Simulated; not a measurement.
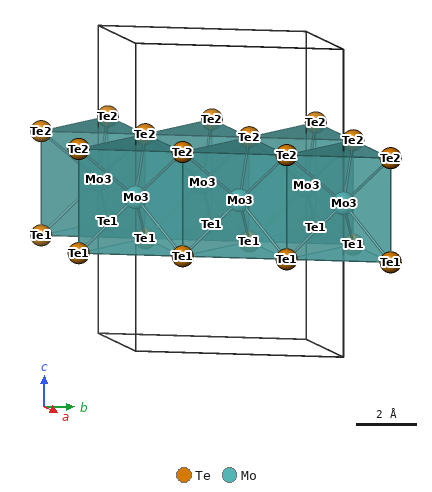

**Figure 1.** The input geometry of run 1 (polyhedral view of the 1 × 2 repeat of the cell, with the vacuum cut short, seen slightly off an axis; polyhedra are completed across the faces of the cell; atoms are numbered from 1 in the order of the input).

## What a change does: single-point calculation on MoTe2

System: MoTe2 (P-6m2, 3 atoms in the cell).
Method of run 1: DFT PBEsol, scalar-relativistic, plane waves, PAW, no spin polarisation.

The structure derives from a Materials Project entry. Text and figures count atoms from 1; the logs count them from 0 in places.

### Input, run 1
```yaml
crystal:
  lattice:
    - [-3.560232814, 0.0, 0.0]
    - [-1.780116407, -3.0832520603, 0.0]
    - [0.0, 0.0, 17.52405782]
  atoms:
    - { symbol: Te, position: [0.3333333333, 0.3333333333, 0.89785545] }
    - { symbol: Te, position: [0.3333333333, 0.3333333333, 0.10214455] }
    - { symbol: Mo, position: [1.0, 1.0, 0.0] }
basis:
  ecutwfc: 420
kpoints:
  mp_grid: { grid: [9, 9, 2] }
hamiltonian:
  xc: pbesol
scf:
  occupations: { method: gaussian, width: 0.05 }
output:
  forces: true
  stress: true
  eigenvalues: true
  write_density: true
  write_potential: true
  elf: true
  volumetric_format: npy
```

Launched with:
```bash
dft run input.yaml --threads 2 --pin off --max-ram 2560MiB --backend cpu --events-out ev --progress --plain --runs-dir out
```

Hardware: 2 threads of an Arm (aarch64) CPU, shared host.

### Output, shortened to warnings, some set-up lines, iterations and results (run 1)
```
WARN: The output density's exchange-correlation potential varies sharply where the density is thin. Do not read a vacuum level from v_tot or v_xc, or from such a field of the output density. On a cell that repeats whose density bears no net charge and no dipole along the vacuum's axis use v_es (v_loc + v_h of the components); under efield.dipole_correction with no amplitude use v_es + v_field, …
Basis set: ecut = 420 eV, 3701 PW (Γ), exchange–correlation on 48×48×240 points (8 copies of the dense FFT grid, shifted against one another)
Symmetry: 12 space group operations
k-points: 24 of 162 (time reversal used)
Initial density: superposition of atomic densities (neutral atoms: chi_scale 0, normalization atom), corrected by the library's trained network
[...]
SCF iter   1: F=—  HF=-18701.242492 eV  |F-HF|=—  |Δ(HF+E_count)|=         —  Δρ=3.47e-3  dr2=1.19e-2  ethr=1.77e-3  ⟨swp⟩=9.1  Hψ=3366  notcnv=0
SCF iter   2: F=—  HF=-18701.245077 eV  |F-HF|=—  |Δ(HF+E_count)|=   2.59e-3  Δρ=1.89e-3  dr2=7.25e-3  ethr=2.58e-5  ⟨swp⟩=2.5  Hψ=1511  notcnv=0  defer=24
SCF iter   3: F=—  HF=-18701.246817 eV  |F-HF|=—  |Δ(HF+E_count)|=   1.74e-3  Δρ=1.37e-3  dr2=7.16e-3  ethr=1.58e-5  ⟨swp⟩=2.0  Hψ=893  notcnv=0  defer=24
SCF iter   4: F=—  HF=-18701.246563 eV  |F-HF|=—  |Δ(HF+E_count)|=   2.53e-4  Δρ=2.00e-4  dr2=7.98e-5  ethr=1.56e-5  ⟨swp⟩=2.0  Hψ=705  notcnv=0  defer=24
SCF iter   5: F=—  HF=-18701.246650 eV  |F-HF|=—  |Δ(HF+E_count)|=   8.72e-5  Δρ=5.22e-5  dr2=1.08e-5  ethr=1.73e-7  ⟨swp⟩=3.3  Hψ=1369  notcnv=0  defer=24
SCF iter   6: F=—  HF=-18701.246654 eV  |F-HF|=—  |Δ(HF+E_count)|=   3.86e-6  Δρ=2.35e-5  dr2=1.83e-6  ethr=2.35e-8  ⟨swp⟩=2.0  Hψ=812  notcnv=0  defer=24
SCF iter   7: F=-18701.246656 eV  HF=-18701.246656 eV  |F-HF|=5.62e-8  |Δ(HF+E_count)|=   1.78e-6  Δρ=6.62e-6  dr2=8.77e-8  ethr=2.17e-10  ⟨swp⟩=15.7  Hψ=5661  notcnv=0
SCF 1 converged in 7 iterations: F = -18701.246656 eV  dr2 = 8.77e-8
WARN: The output density's exchange-correlation potential varies sharply where the density is thin. Do not read a vacuum level from v_tot or v_xc, or from such a field of the output density. On a cell that repeats whose density bears no net charge and no dipole along the vacuum's axis use v_es …
SCF converged after 7 iterations
Free energy (F): -18701.246656 eV
Harris-Foulkes:  -18701.246656 eV  (|F-HF|=5.62e-8)
Internal energy: -18701.246656 eV  (E = F + TS)
E sigma→0 (E₀):  -18701.246656 eV
Fermi energy:    2.216694 eV
--- Per-component energies (eV) ---
  E_band       = -1055.590158
  E_kinetic    = 803.699062
  E_local      = -27266.336773  (includes V_loc(G=0)·N_el)
  E_nonlocal   = -469.687307
[...]
```

The input of run 2 differs as follows (lines with − go, lines with + come):
```diff
+  ecutrho_ratio: 12
-  mp_grid: { grid: [9, 9, 2] }
+  mp_grid: { grid: [7, 7, 2] }
-  write_density: true
-  write_potential: true
-  elf: true
-  volumetric_format: npy
```

How does run 2 compare with run 1?

The free energy of run 2 is 0.14 meV per atom higher, the joint effect of these numerical settings. The gap on the mesh goes from 1.05 to 1.38 eV. The SCF takes 8 iterations against 7. The irreducible k-points go from 24 to 16.

### Output, shortened to warnings, some set-up lines, iterations and results (run 2)
```
Basis set: ecut = 420 eV, 3701 PW (Γ), exchange–correlation on 90×90×432 points (8 copies of the dense FFT grid, shifted against one another)
Symmetry: 12 space group operations
k-points: 16 of 98 (time reversal used)
Initial density: superposition of atomic densities (neutral atoms: chi_scale 0, normalization atom), corrected by the library's trained network
[...]
SCF iter   1: F=—  HF=-18701.243337 eV  |F-HF|=—  |Δ(HF+E_count)|=         —  Δρ=3.50e-3  dr2=1.22e-2  ethr=1.77e-3  ⟨swp⟩=9.8  Hψ=2287  notcnv=0
SCF iter   2: F=—  HF=-18701.245084 eV  |F-HF|=—  |Δ(HF+E_count)|=   1.75e-3  Δρ=1.92e-3  dr2=8.14e-3  ethr=2.66e-5  ⟨swp⟩=2.5  Hψ=984  notcnv=0  defer=16
SCF iter   3: F=—  HF=-18701.246292 eV  |F-HF|=—  |Δ(HF+E_count)|=   1.21e-3  Δρ=1.37e-3  dr2=6.61e-3  ethr=1.77e-5  ⟨swp⟩=2.0  Hψ=595  notcnv=0
SCF iter   4: F=—  HF=-18701.246143 eV  |F-HF|=—  |Δ(HF+E_count)|=   1.48e-4  Δρ=1.98e-4  dr2=7.56e-5  ethr=1.44e-5  ⟨swp⟩=2.0  Hψ=470  notcnv=0
SCF iter   5: F=—  HF=-18701.246215 eV  |F-HF|=—  |Δ(HF+E_count)|=   7.18e-5  Δρ=5.10e-5  dr2=1.07e-5  ethr=1.64e-7  ⟨swp⟩=3.5  Hψ=937  notcnv=0
SCF iter   6: F=—  HF=-18701.246219 eV  |F-HF|=—  |Δ(HF+E_count)|=   4.33e-6  Δρ=2.28e-5  dr2=1.69e-6  ethr=2.32e-8  ⟨swp⟩=2.1  Hψ=581  notcnv=0
SCF iter   7: F=—  HF=-18701.246221 eV  |F-HF|=—  |Δ(HF+E_count)|=   1.86e-6  Δρ=6.84e-6  dr2=1.04e-7  ethr=3.68e-9  ⟨swp⟩=2.0  Hψ=568  notcnv=0
SCF iter   8: F=-18701.246221 eV  HF=-18701.246221 eV  |F-HF|=6.29e-9  |Δ(HF+E_count)|=   7.24e-8  Δρ=1.80e-6  dr2=9.45e-9  ethr=2.17e-10  ⟨swp⟩=6.2  Hψ=1763  notcnv=0
SCF 1 converged in 8 iterations: F = -18701.246221 eV  dr2 = 9.45e-9
SCF converged after 8 iterations
Free energy (F): -18701.246221 eV
Harris-Foulkes:  -18701.246221 eV  (|F-HF|=6.29e-9)
Internal energy: -18701.246221 eV  (E = F + TS)
E sigma→0 (E₀):  -18701.246221 eV
Fermi energy:    2.234180 eV
--- Per-component energies (eV) ---
  E_band       = -1055.586674
  E_kinetic    = 803.699201
  E_local      = -27266.328274  (includes V_loc(G=0)·N_el)
  E_nonlocal   = -469.687178
  E_hartree    = 13610.313047
  E_xc         = -429.171414
  E_vxc        = -436.832235  (∫ρ·V_xc dr)
  E_paw        = -12314.269482  (= ΣΔE_a)
  E_vpaw       = -907.054348  (= ΣTr[D̂ρ^β])
  E_aug_tail   = -0.000002  (compensation charges beyond the density's cutoff)
  E_ewald      = 7363.238951
  E_core_change = 0.958930  (= ΣΔE_core)
  E_smearing   = -0.000000  (= −TS)
  E_closure    = -0.000000  (closes the sum)
  Σ components = -18701.246221   (vs F -18701.246221, Δ=0.00e0)
--- Forces (eV/Å), atoms counted from 1 ---
  atom   1  Te    -0.00000000    -0.00000000     0.17562730
  atom   2  Te    -0.00000000    -0.00000000    -0.17562730
  atom   3  Mo     0.00000000     0.00000000     0.00000000
  max |Σ_I F_I| component: 9.25e-18 eV/Å
--- Stress (GPa, compression-positive) ---
       -1.347608       0.000000       0.000000
        0.000000      -1.347608       0.000000
        0.000000       0.000000      -0.523705
  P = ⅓ Tr σ = -1.0730 GPa (-10.730 kbar)
```

### The two runs side by side

| quantity | run 1 | run 2 |
| --- | --- | --- |
| outcome | converged | converged |
| free energy per atom (eV) | −6233.7489 | −6233.7487 |
| gap on the mesh (eV) | 1.05 | 1.38 |
| pressure (GPa) | −1.07 | −1.07 |
| largest force (eV/Å) | 0.175 | 0.176 |
| SCF iterations | 7 | 8 |
| irreducible k-points | 24 | 16 |
| plane waves at Γ | 3701 | 3701 |
| wall time (shared host) | 13 s | 8.2 s |

For run 1: Warnings: the exchange-correlation potential is rough where the density is thin. For run 2: These settings are looser than, or depart from, a standard set-up, so the numbers are not reference values for this system.
